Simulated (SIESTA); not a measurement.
System: MoS₂ (space group P-3m1).

Method: DFT in numerical atomic orbitals with pseudopotentials, no spin polarisation; energies at scaled volumes of the given cell, shape and fractions fixed, counted from the fit's minimum, third-order Birch-Murnaghan fit (SIESTA 5.4.2). All runs: no spin polarisation.

- k mesh: 10×10×2
- occupations: Fermi–Dirac
- smearing width: 0.05 eV
- potentials: PseudoDojo 0.4 standard, converted to PSML, two zetas on semicore shells

Describe the result: the pressure against volume, with one curve for each functional. The cases: PBEsol; LDA.

The fitted equilibrium volumes, smallest first, are LDA 31.143, PBEsol 31.662 Å³/atom. The fitted bulk moduli, smallest first, are PBEsol 87.1, LDA 91.1 GPa. For PBEsol, the pressure falls from 5.96 GPa at volume 29.82 Å³/atom to −4.59 GPa at 33.62 Å³/atom, and changes sign near 31.67 Å³/atom. For LDA, the pressure falls from 4.36 GPa at volume 29.82 Å³/atom to −5.91 GPa at 33.62 Å³/atom, and changes sign near 31.14 Å³/atom.

PBEsol:
| volume (Å³/atom) | pressure (GPa) |
| --- | --- |
| 29.82 | 5.96 |
| 30.45 | 3.70 |
| 31.09 | 1.67 |
| 31.72 | −0.16 |
| 32.36 | −1.80 |
| 32.99 | −3.26 |
| 33.62 | −4.59 |

LDA:
| volume (Å³/atom) | pressure (GPa) |
| --- | --- |
| 29.82 | 4.36 |
| 30.45 | 2.15 |
| 31.09 | 0.16 |
| 31.72 | −1.61 |
| 32.36 | −3.20 |
| 32.99 | −4.63 |
| 33.62 | −5.91 |

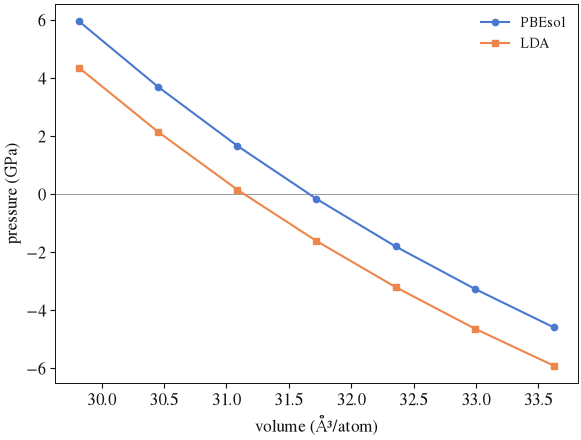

Keep in mind: mulliken charges mean little with such far-reaching orbitals; the atomic fractions, and in a volume scan the shape, are frozen while scaling, which makes layered, chain and framework solids too stiff.

Wall-clock times with 6 atoms in the input: LDA single point (7 runs), 74 to 90 s each; PBEsol single point (7 runs), 1.8 to 2.1 min each; LDA equation of state, 9.6 min; PBEsol equation of state, 14 min. They ran on one thread of Arm Neoverse V1 or Intel Xeon 6975P-C (Granite Rapids). Each time covers all that its run computed. The hosts were shared with other jobs.
